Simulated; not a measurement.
## Field-gradient calculation, with input and output: SnO$_{2}$

System: SnO$_{2}$ (P4₂/mnm, 6 atoms in the cell).
Method: DFT, PBE, PAW with the program's default frozen-core files, scalar-relativistic, no spin polarisation.

The structure derives from an entry of the Crystallography Open Database. It belongs to a series of runs on one base structure; here: equal xx and yy strain of +3 %, PAW files. Figures and captions count atoms from 1; the log counts them from 0 in places.

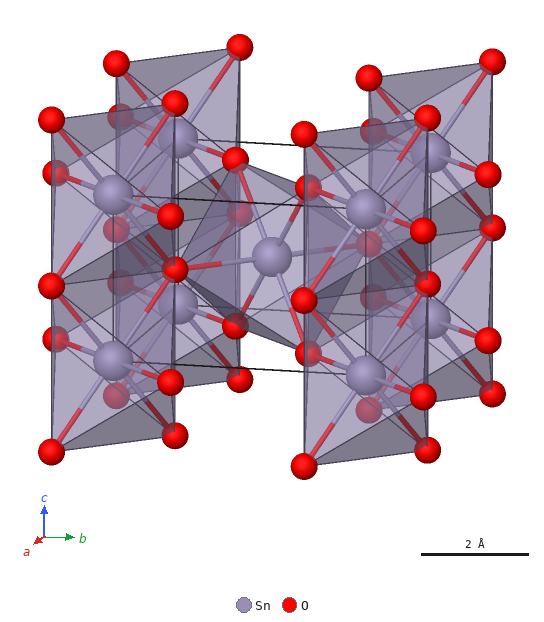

*The structure (polyhedral view of the cell of the calculation, seen slightly off an axis; polyhedra are completed across the faces of the cell).*

### Summary

| quantity | value |
| --- | --- |
| outcome | converged |
| space group (tolerance 0.01 Å) | P4₂/mnm (136) |
| electrons treated | 52 |
| free energy | −14317.9452 eV |
| Fermi energy | 9.008 eV |
| pressure | −0.14 GPa |
| field gradient V_zz (10²¹ V/m²) | Sn −5.63, Sn −5.63, O −11.36, O −11.36, O −11.36, O −11.36 |
| largest force (length of the vector) | 0.105 eV/Å |
| hardware | 2 threads of Arm Neoverse V2, 24 GiB of memory available, shared host |
| wall time | 3.2 s (CPU time 5.7 s) |
| peak memory | 0.42 GiB |

### Notes

The program warns: the field gradients leave out spin–orbit coupling.

### Input
```yaml
crystal:
  lattice:
    - [4.8794705, 0.0, 0.0]
    - [0.0, 4.8794705, 0.0]
    - [0.0, 0.0, 3.1864]
  atoms:
    - { symbol: Sn, position: [0.0, 0.0, 0.0] }
    - { symbol: Sn, position: [0.5, 0.5, 0.5] }
    - { symbol: O, position: [0.30562, 0.30562, 0.0] }
    - { symbol: O, position: [0.19438, 0.80562, 0.5] }
    - { symbol: O, position: [0.69438, 0.69438, 0.0] }
    - { symbol: O, position: [0.80562, 0.19438, 0.5] }
kpoints:
  mp_grid: { grid: [4, 4, 6] }
scf:
  occupations: { method: fermi_dirac, width: 0.03 }
hamiltonian:
  xc: pbe
  pseudopotentials: { kind: paw }
output:
  forces: true
  stress: true
  eigenvalues: true
  efg: { contact_densities: true }
  write_density: true
  write_potential: true
  elf: true
  volumetric_format: npy
```

Launched with:
```bash
dft run input.yaml --threads 2 --pin off --max-ram 6144MiB --backend cpu --events-out ev --progress --plain --runs-dir out
```

### Output
```
Sn: output.efg is read without spin–orbit coupling, which moves field gradients at and beside such atoms by some per cent and up to a factor of two; PAW files take it under magnetization.noncollinear and magnetization.spin_orbit
Engine: dft, aarch64-unknown-linux-gnu
Pseudopotentials: kind: paw
Pseudopotential: Sn, paw, valence charge 14, recommended cutoff 420 eV (normal), Sn.paw
Pseudopotential: O, paw, valence charge 6, recommended cutoff 420 eV (normal), O.paw
Functional definition: PBE
  parameter kappa = 0.804
  parameter beta = 0.06672455060314922
  exchange = pbe_x(kappa = kappa, mu = beta*pi^2/3)
  correlation = pbe_c(beta = beta)
Crystal: 6 atoms, lattice volume = 75.866 Å³
Basis set: ecut = 420 eV, 1471 PW (Γ), exchange–correlation on 72×72×48 points (8 copies of the dense FFT grid, shifted against one another)
Bands: 32, of which v1, the nominal top of the filled ones, is band 26 counted from 1 (25 counted from 0)
Symmetry: 16 space group operations
Space group: P42/mnm (ITA 136), of the structure as read, at distance tolerance 4.2e-5 Å
k-points: 24 of 96
Non-local potential: Sn, projectors of the file, l = 0: 2, l = 1: 2, l = 2: 2, l = 3: 2
Non-local potential: O, projectors of the file, l = 0: 2, l = 1: 2, l = 2: 1
PAW form: soft (Blöchl's): semilocal exchange-correlation on the pseudo side does not see the compensation charge
PAW one-centre angular grid: Sn, 590 points (default); XC on 64 Gauss nodes
PAW one-centre angular grid: O, 110 points (default); XC on 64 Gauss nodes
Initial density: superposition of atomic densities (neutral atoms: chi_scale 0, normalization atom), corrected by the library's trained network
Initial wavefunctions: pseudopotential atomic-orbital guess
Functional: x = pbe(κ = 0.804, μ = 0.2195149727645171), c = pbe(β = 0.06672455060314922)
SCF iter   1: F=—  HF=-14317.943136 eV  |F-HF|=—  |Δ(HF+E_count)|=         —  Δρ=1.32e-3  dr2=5.18e-4  ethr=1.77e-3  ⟨swp⟩=6.1  Hψ=3406  notcnv=0  defer=1
preconditioner: auto → Resta (q_TF=auto, 2.562 Å⁻¹)  ε∞=3.5  [insulator: Δε(μ)=0.703 eV  Ē_g=19.283 eV  σ=0.030 eV  W_gap=1.00  n_scr=18 (ndim 8)  ℏωp=30.7 eV  f_vac=0.043  D(μ)=0.00/eV (n_scr^D=0)  ε∞_Penn≈3.5]
SCF iter   2: F=—  HF=-14317.944936 eV  |F-HF|=—  |Δ(HF+E_count)|=   1.80e-3  Δρ=6.41e-4  dr2=1.16e-4  ethr=9.97e-7  ⟨swp⟩=2.4  Hψ=1583  notcnv=0  defer=9
SCF iter   3: F=—  HF=-14317.945208 eV  |F-HF|=—  |Δ(HF+E_count)|=   2.73e-4  Δρ=2.58e-4  dr2=3.01e-5  ethr=2.23e-7  ⟨swp⟩=3.0  Hψ=1466  notcnv=0  defer=9
SCF iter   4: F=—  HF=-14317.945176 eV  |F-HF|=—  |Δ(HF+E_count)|=   3.25e-5  Δρ=4.14e-5  dr2=9.96e-7  ethr=5.79e-8  ⟨swp⟩=2.0  Hψ=1030  notcnv=0  defer=9
iter 5 did not close the SCF: its close was put off for the readings that it lacked (scf_convergence_deferred on its scf_iter line)
SCF iter   5: F=-14317.945177 eV  HF=-14317.945177 eV  |F-HF|=1.01e-7  |Δ(HF+E_count)|=   1.65e-6  Δρ=1.34e-5  dr2=9.42e-8  ethr=1.92e-9  ⟨swp⟩=2.0  Hψ=1312  notcnv=0  defer=9
SCF iter   6: F=-14317.945177 eV  HF=-14317.945177 eV  |F-HF|=9.02e-9  |Δ(HF+E_count)|=   1.20e-7  Δρ=4.26e-6  dr2=9.08e-9  ethr=1.81e-10  ⟨swp⟩=9.9  Hψ=5384  notcnv=0
SCF 1 converged in 6 iterations: F = -14317.945177 eV  dr2 = 9.08e-9
  greatest PAW one-centre occupation: 0.996 electrons in one spin orbital (limit 2), on the Sn atom at site 1 (counted from 0), in its partial waves of l = 2
SCF converged after 6 iterations
Free energy (F): -14317.945177 eV
Harris-Foulkes:  -14317.945177 eV  (|F-HF|=9.02e-9)
Internal energy: -14317.945177 eV  (E = F + TS)
E sigma→0 (E₀):  -14317.945177 eV
Entropy (-TS):   -0.000000 eV (-0.000 meV/atom)
Fermi energy:    9.008093 eV
--- Per-component energies (eV) ---
  E_band       = -159.880726
  E_kinetic    = 1077.796150
  E_local      = -2993.205689  (includes V_loc(G=0)·N_el)
  E_nonlocal   = 133.800631
  E_hartree    = 1536.237051
  E_xc         = -1053.213574
  E_vxc        = -561.607463  (∫ρ·V_xc dr)
  E_paw        = -8928.280384  (= ΣΔE_a)
  E_vpaw       = -889.149583  (= ΣTr[D̂ρ^β])
  E_aug_tail   = 0.009866  (compensation charges beyond the density's cutoff)
  E_ewald      = -4091.089228
  E_smearing   = -0.000000  (= −TS)
  E_closure    = 0.000000  (closes the sum)
  Σ components = -14317.945177   (vs F -14317.945177, Δ=0.00e0)
--- Forces (eV/Å), atoms counted from 1 ---
  atom   1  Sn     0.00000000    -0.00000000     0.00000000
  atom   2  Sn    -0.00000000     0.00000000     0.00000000
  atom   3  O      0.07423131     0.07423131     0.00000000
  atom   4  O     -0.07423131     0.07423131     0.00000000
  atom   5  O     -0.07423131    -0.07423131     0.00000000
  atom   6  O      0.07423131    -0.07423131     0.00000000
  max |Σ_I F_I| component: 1.39e-17 eV/Å
--- Stress (GPa, compression-positive) ---
       -1.811041       0.000000       0.000000
        0.000000      -1.811041       0.000000
        0.000000       0.000000       3.199558
  P = ⅓ Tr σ = -0.1408 GPa (-1.408 kbar)
--- PAW observables at the nuclei: V_zz in 10²¹ V/m², potentials from the cell's mean, atoms counted from 1 ---
  atom   1  Sn V_zz =    -5.630165   η = 0.1042   by run symmetry: allowed
            electrostatic potential = -8173.301621 V   contact ρ = 1236241.461655 e/Å³
  atom   2  Sn V_zz =    -5.630165   η = 0.1042   by run symmetry: allowed
            electrostatic potential = -8173.301621 V   contact ρ = 1236241.461655 e/Å³
  atom   3  O  V_zz =   -11.357040   η = 0.1794   by run symmetry: allowed
            electrostatic potential = -626.156396 V   contact ρ = 2157.389845 e/Å³
  atom   4  O  V_zz =   -11.357040   η = 0.1794   by run symmetry: allowed
            electrostatic potential = -626.156396 V   contact ρ = 2157.389845 e/Å³
  atom   5  O  V_zz =   -11.357040   η = 0.1794   by run symmetry: allowed
            electrostatic potential = -626.156396 V   contact ρ = 2157.389845 e/Å³
  atom   6  O  V_zz =   -11.357040   η = 0.1794   by run symmetry: allowed
            electrostatic potential = -626.156396 V   contact ρ = 2157.389845 e/Å³
--- Band table (eV; the first three rows and the last of 24) ---
  k-point 0: bands = ["-12.3999", "-11.7822", "-11.5434", "-11.5115", "-11.5115", "-11.4223", "-11.4138", "-11.3479", "-11.3280", "-11.3280", "-9.9945", "-8.3257", "-8.3257", "-6.8371", "0.6350", "4.6662", "4.6662", "5.0653", "5.7520", "6.6051", "6.7497", "7.4628", "7.4628", "7.8904", "7.8904", "8.6576", "9.3585", "14.5651", "14.8684", "14.8684", "18.7662", "19.0206"]
  k-point 1: bands = ["-12.2802", "-11.7264", "-11.7264", "-11.6589", "-11.4987", "-11.4345", "-11.4049", "-11.3576", "-11.3576", "-11.3479", "-9.8397", "-7.9601", "-7.9601", "-7.0066", "0.6647", "4.7824", "4.9090", "4.9090", "5.2106", "5.9311", "6.3451", "6.5788", "6.5788", "7.9102", "7.9102", "8.4572", "10.8859", "14.9632", "15.9193", "15.9193", "17.5927", "19.9129"]
  k-point 2: bands = ["-12.0774", "-12.0774", "-12.0025", "-11.5701", "-11.4073", "-11.4073", "-11.3920", "-11.3839", "-11.3748", "-11.3511", "-9.3096", "-7.5555", "-7.2899", "-7.2899", "0.8818", "3.1651", "4.5439", "5.0545", "5.0545", "5.6492", "5.7012", "5.7012", "6.4350", "7.7095", "7.7095", "7.9050", "12.8317", "15.0413", "17.1200", "17.8197", "17.8197", "19.1883"]
  k-point 23: bands = ["-12.2350", "-12.2350", "-11.7437", "-11.7437", "-11.4329", "-11.4329", "-11.3590", "-11.3590", "-11.3078", "-11.3078", "-8.2987", "-8.2987", "-7.0289", "-7.0289", "0.9716", "0.9716", "3.8942", "3.8942", "6.1134", "6.1134", "6.1436", "6.1436", "7.7341", "7.7341", "7.8497", "7.8497", "12.9047", "12.9047", "17.2635", "17.2635", "19.1444", "19.1444"]
```

### File v_z.tsv
```
# z_ang	v_es[eV]	v_tot[eV]
# format = dft-planar-average/11
# xc	pbe
# density_cutoff_ev	1680
# datasets	Sn=:simpson_from_first_knot:soft	O=:simpson_from_first_knot:soft
# lattice	4.879470500	0.000000000	0.000000000
# lattice	0.000000000	4.879470500	0.000000000
# lattice	0.000000000	0.000000000	3.186400000
# sites	6
# site	50	0.000000000	0.000000000	0.000000000
# site	50	2.439735250	2.439735250	1.593200000
# site	8	1.491263774	1.491263774	0.000000000
# site	8	0.948471476	3.930999024	1.593200000
# site	8	3.388206726	3.388206726	0.000000000
# site	8	3.930999024	0.948471476	1.593200000
0.000000	6.178885e0	-5.982219e0
0.132767	6.275451e0	-5.718055e0
0.265533	6.576855e0	-4.991969e0
0.398300	7.047891e0	-3.954400e0
0.531067	7.705770e0	-2.677869e0
0.663833	8.312087e0	-1.558853e0
0.796600	8.493779e0	-1.173667e0
0.929367	8.312087e0	-1.558853e0
1.062133	7.705770e0	-2.677869e0
1.194900	7.047891e0	-3.954400e0
1.327667	6.576855e0	-4.991969e0
1.460433	6.275451e0	-5.718055e0
1.593200	6.178885e0	-5.982219e0
1.725967	6.275451e0	-5.718055e0
1.858733	6.576855e0	-4.991969e0
1.991500	7.047891e0	-3.954400e0
2.124267	7.705770e0	-2.677869e0
2.257033	8.312087e0	-1.558853e0
2.389800	8.493779e0	-1.173667e0
2.522567	8.312087e0	-1.558853e0
2.655333	7.705770e0	-2.677869e0
2.788100	7.047891e0	-3.954400e0
2.920867	6.576855e0	-4.991969e0
3.053633	6.275451e0	-5.718055e0
```

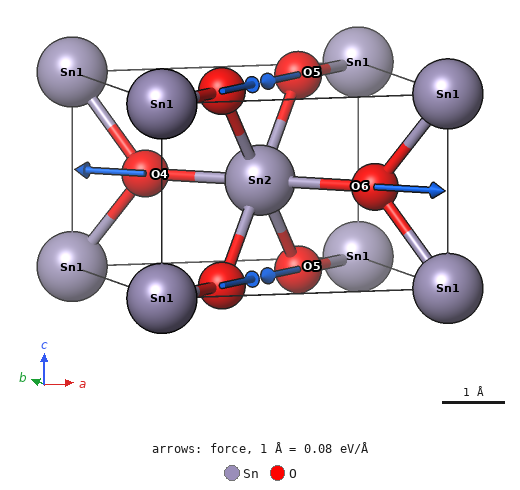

*Forces on the atoms as blue arrows (ball-and-stick view of the cell of the calculation, seen slightly off an axis; atoms are numbered from 1 in the order of the input).*

The largest act on all 4 O atoms (0.10 eV/Å). The geometry is not a stationary point of this energy.

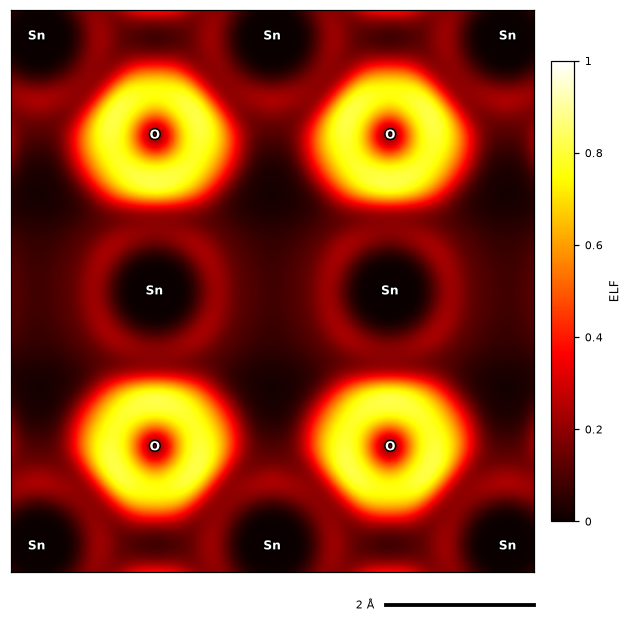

*ELF on the (110) plane of the conventional cell.*

The section cuts through Sn and O sites. Sn–O (2.08 Å): the ELF is about 0.25 at the midpoint. In a PAW calculation such maps are meaningful between the atoms, not at the nuclei.

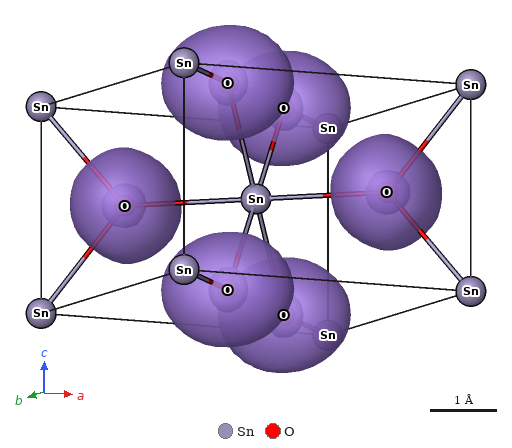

*Isosurface of the electron localisation function at 0.65 (purple), seen at an oblique angle. Core shells and regions of very low density are left out. Sticks mark near contacts. The outline is the cell set on symmetry axes.*

Values along some short contacts: Sn–O (2.08 Å): the ELF is about 0.25 at the midpoint.

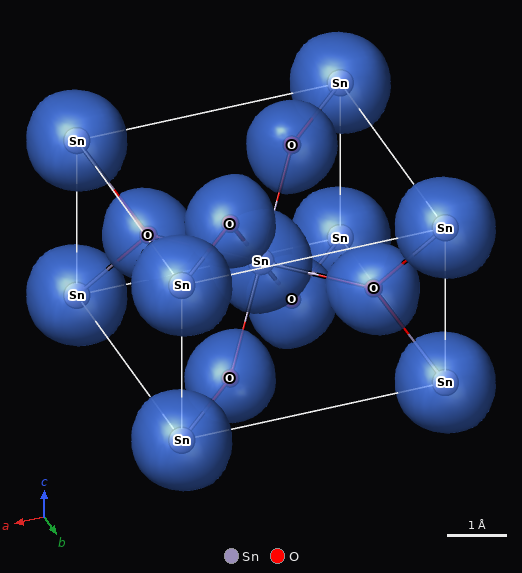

*Isosurface of the valence charge density (pseudo) at 0.8 e/Å³ (blue), seen at an oblique angle. Sticks mark near contacts. The outline is the cell set on symmetry axes.*

At this value the density breaks into separate islands; it holds about 75 % of the electrons treated as valence (semicore included). It is pinched off along the Sn–O (2.08 Å) contacts. On the grid the lowest density along these lines, outside the cores, is 0.64 e/Å³ (Sn–O, 2.08 Å).
